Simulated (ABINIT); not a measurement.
# Optical-spectrum calculation, with input and output: As (part 1 of 2)

The run: optical-spectrum calculation of As (Pm-3m, 1 atom in the cell). Method and program: Kohn-Sham DFT of a periodic cell, PBEsol, PseudoDojo NC SR PBEsol v0.4.1 standard, no spin polarisation (ABINIT 10.8.3).

The structure derives from a Materials Project entry.

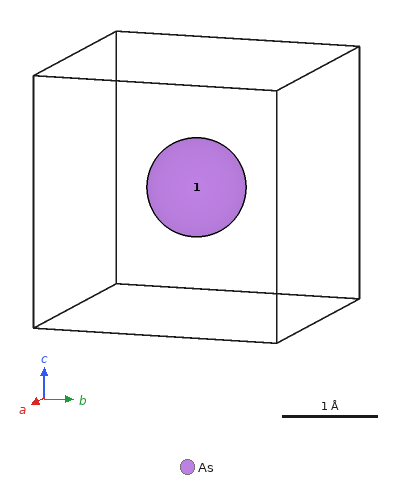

**Figure 1.** The input geometry (ball-and-stick view of the cell of the calculation, seen slightly off an axis; atoms are numbered from 1 in the order of the input). An atom can appear more than once, as a periodic image. Near neighbours in the periodic cell (some may lie outside the picture): As has 6 As at 2.70 Å.

Results in brief

- outcome: converged
- space group (tolerance 0.01 Å): Pm-3m (221)
- electrons treated: 15
- free energy: −2882.5018 eV
- Fermi energy: 5.908 eV
- pressure: −2.94 GPa
- largest force (length of the vector): under 0.001 eV/Å
- hardware: 1 thread of Arm Neoverse V1, 24 GiB of memory available, shared host
- wall time: 80 s
- peak memory: 0.85 GiB

Points of doubt noted for this run: no intraband term.

Input file
```
# Datasets
ndtset 3

# Pseudopotentials
pp_dirpath "./"
pseudos "As.upf"

# Structure
acell 3*1.0
rprim
     5.1092180251     0.0000000000     0.0000000000
     0.0000000000     5.1092180251     0.0000000000
     0.0000000000     0.0000000000     5.1092180251
ntypat 1
znucl 33
natom 1
typat 1
xred
            1/2            1/2            1/2

# Plane-wave basis
ecut 1034.032677 eV

# k points
ngkpt 12 12 12
nshiftk 1
shiftk 0.5 0.5 0.5
istwfk *1

# Exchange and correlation
ixc -116133

# Bands and occupations
occopt 3
tsmear 0.05 eV

# SCF cycle
nstep 80

# Output
iomode 3
prteig 0
prtebands 0

# Dataset 1: ground state
nband1 12
tolvrs1 1.0e-12
prtden1 1
prtwf1 0
kptopt1 1

# Dataset 2: empty bands at fixed density
iscf2 -3
getden2 1
nband2 18
nbdbuf2 4
tolwfr2 1.0e-12
nstep2 120
prtden2 0
kptopt2 1

# Dataset 3: wave functions and velocity matrix elements in the full zone
optdriver3 8
wfk_task3 "wfk_optics_fullbz"
getwfk3 2
nband3 14
kptopt3 1
prtevk3 1
inclvkb3 2
```

File optic.abi
```
&FILES
 ddkfile_1 = 'runo_DS3_1_EVK.nc',
 ddkfile_2 = 'runo_DS3_2_EVK.nc',
 ddkfile_3 = 'runo_DS3_3_EVK.nc',
 wfkfile = 'runo_DS3_WFK.nc'
/
&PARAMETERS
 broadening = 0.003675,
 domega = 0.002,
 maxomega = 0.8,
 scissor = 0.000000,
 tolerance = 0.002
/
&COMPUTATIONS
 num_lin_comp = 1,
 lin_comp = 11,
 num_nonlin_comp = 0
/
```

Launch command:
```bash
abinit run.abi > log 2>&1
optic optic.abi > optic.log 2>&1
```

Output
```
.Version 10.8.3 of ABINIT
 DATASET    1 : space group Pm -3 m (#221); Bravais cP (primitive cubic)
================================================================================
 Values of the parameters that define the memory need for DATASET  1.
     intxc =       0    ionmov =       0      iscf =       7    lmnmax =       6
     lnmax =       6     mgfft =      30  mpssoang =       3    mqgrid =    3001
     natom =       1  nloc_mem =       1    nspden =       1   nspinor =       1
    nsppol =       1      nsym =      48    n1xccc =    2501    ntypat =       1
    occopt =       3   xclevel =       2
       mpw =        1501          nfft =       27000          nkpt =          56
================================================================================
================================================================================

 DATASET    2 : space group Pm -3 m (#221); Bravais cP (primitive cubic)
================================================================================
 Values of the parameters that define the memory need for DATASET  2.
     intxc =       0    ionmov =       0      iscf =      -3    lmnmax =       6
     lnmax =       6     mgfft =      30  mpssoang =       3    mqgrid =    3001
     natom =       1  nloc_mem =       1    nspden =       1   nspinor =       1
    nsppol =       1      nsym =      48    n1xccc =    2501    ntypat =       1
    occopt =       3   xclevel =       2
       mpw =        1501          nfft =       27000          nkpt =          56
================================================================================
================================================================================

 DATASET    3 : space group Pm -3 m (#221); Bravais cP (primitive cubic)
================================================================================
 Values of the parameters that define the memory need for DATASET  3.
     intxc =       0    ionmov =       0      iscf =       7    lmnmax =       6
     lnmax =       6     mgfft =      30  mpssoang =       3    mqgrid =    3001
     natom =       1  nloc_mem =       1    nspden =       1   nspinor =       1
    nsppol =       1      nsym =      48    n1xccc =    2501    ntypat =       1
    occopt =       3   xclevel =       2
       mpw =        1501          nfft =       27000          nkpt =          56
================================================================================
================================================================================

--------------------------------------------------------------------------------
------------- Echo of variables that govern the present computation ------------
--------------------------------------------------------------------------------
 -outvars: echo values of preprocessed input variables --------
            acell      1.0000000000E+00  1.0000000000E+00  1.0000000000E+00 Bohr
              amu      7.49215900E+01
             ecut      3.80000000E+01 Hartree
           getden1          0
           getden2          1
           getden3          0
           getwfk1          0
           getwfk2          0
           getwfk3          2
             iscf1          7
             iscf2         -3
             iscf3          7
              ixc     -116133
           jdtset        1    2    3
                       outvar_i_n : Printing only first  50 k-points.
         kptrlatt       12    0    0      0   12    0      0    0   12
          kptrlen      6.13106163E+01
            natom           1
            nband1         12
            nband2         18
            nband3         14
           nbdbuf1          0
           nbdbuf2          4
           nbdbuf3          0
           ndtset           3
            ngfft          30      30      30
             nkpt          56
            nstep1         80
            nstep2        120
            nstep3         80
             nsym          48
           ntypat           1
                       prtocc : prtvol=0, do not print more k-points.
                       prtocc : prtvol=0, do not print more k-points.
                       prtocc : prtvol=0, do not print more k-points.
           occopt           3
        optdriver1          0
        optdriver2          0
        optdriver3          8
           prtden1          1
           prtden2          0
           prtden3          1
        prtebands           0
           prteig           0
           prtevk1          0
           prtevk2          0
           prtevk3          1
            prtwf1          0
            prtwf2          1
            prtwf3          1
            rprim      5.1092180251E+00  0.0000000000E+00  0.0000000000E+00
                       0.0000000000E+00  5.1092180251E+00  0.0000000000E+00
                       0.0000000000E+00  0.0000000000E+00  5.1092180251E+00
           shiftk      5.00000000E-01  5.00000000E-01  5.00000000E-01
          spgroup         221
           tolvrs1     1.00000000E-12
           tolvrs2     0.00000000E+00
           tolvrs3     0.00000000E+00
           tolwfr1     0.00000000E+00
           tolwfr2     1.00000000E-12
           tolwfr3     0.00000000E+00
           tsmear      1.83746611E-03 Hartree
            typat      1
         wfk_task1          0
         wfk_task2          0
         wfk_task3          7
                       outvars : Printing only first  50 k-points.
           xangst      1.3518408713E+00  1.3518408713E+00  1.3518408713E+00
            xcart      2.5546090125E+00  2.5546090125E+00  2.5546090125E+00
             xred      5.0000000000E-01  5.0000000000E-01  5.0000000000E-01
            znucl       33.00000

================================================================================

 chkinp: Checking input parameters for consistency, jdtset=   1.

 chkinp: Checking input parameters for consistency, jdtset=   2.

 chkinp: Checking input parameters for consistency, jdtset=   3.

================================================================================
== DATASET  1 ==================================================================

--- !DatasetInfo
iteration_state: {dtset: 1, }
dimensions: {natom: 1, nkpt: 56, mband: 12, nsppol: 1, nspinor: 1, nspden: 1, mpw: 1501, }
cutoff_energies: {ecut:  38.0, pawecutdg:  -1.0, }
electrons: {nelect:   1.50000000E+01, charge:   0.00000000E+00, occopt:   3.00000000E+00, tsmear:   1.83746611E-03, }
meta: {optdriver: 0, ionmov: 0, optcell: 0, iscf: 7, paral_kgb: 0, }
...

 Real(R)+Recip(G) space primitive vectors, cartesian coordinates (Bohr,Bohr^-1):
 R(1)=  5.1092180  0.0000000  0.0000000  G(1)=  0.1957247  0.0000000  0.0000000
 R(2)=  0.0000000  5.1092180  0.0000000  G(2)=  0.0000000  0.1957247  0.0000000
 R(3)=  0.0000000  0.0000000  5.1092180  G(3)=  0.0000000  0.0000000  0.1957247
 Unit cell volume ucvol=  1.3337158E+02 bohr^3
 Angles (23,13,12)=  9.00000000E+01  9.00000000E+01  9.00000000E+01 degrees

 getcut: wavevector=  0.0000  0.0000  0.0000  ngfft=  30  30  30
         ecut(hartree)=     38.000   => boxcut(ratio)=   2.11597

--- Pseudopotential description ------------------------------------------------
- pspini: atom type   1  psp file is ./As.upf
  33.00000  15.00000  180301                  znucl, zion, pspdat
12 -116133 2 -1 1342                          pspcod,pspxc,lmax,lloc,mmax
     nproj     2     2     2

   4.31873304E+02                                ecore*ucvol(ha*bohr**3)
--------------------------------------------------------------------------------

================================================================================

--- !BeginCycle
iteration_state: {dtset: 1, }
solver: {iscf: 7, nstep: 80, nline: 4, wfoptalg: 0, }
tolerances: {tolvrs: 1.00E-12, }
...

     iter   Etot(hartree)      deltaE(h)  residm     vres2
 ETOT  1  -105.71405709421    -1.057E+02 1.400E+00 2.762E-01
 ETOT  2  -105.92994554942    -2.159E-01 1.048E-02 9.290E-02
 ETOT  3  -105.92998772738    -4.218E-05 3.328E-03 4.268E-03
 ETOT  4  -105.92998857946    -8.521E-07 5.025E-03 5.957E-04
 ETOT  5  -105.92998882408    -2.446E-07 6.662E-03 5.136E-06
 ETOT  6  -105.92998882645    -2.375E-09 1.362E-03 5.066E-08
 ETOT  7  -105.92998882647    -1.721E-11 9.746E-04 7.211E-10
 ETOT  8  -105.92998882647     2.956E-12 1.612E-03 1.454E-12
 ETOT  9  -105.92998882647    -1.265E-12 8.487E-04 1.349E-14

 At SCF step    9       vres2   =  1.35E-14 < tolvrs=  1.00E-12 =>converged.

 Cartesian components of stress tensor (hartree/bohr^3)
  sigma(1 1)=  9.98518230E-05  sigma(3 2)=  0.00000000E+00
  sigma(2 2)=  9.98518230E-05  sigma(3 1)=  0.00000000E+00
  sigma(3 3)=  9.98518230E-05  sigma(2 1)=  0.00000000E+00
```
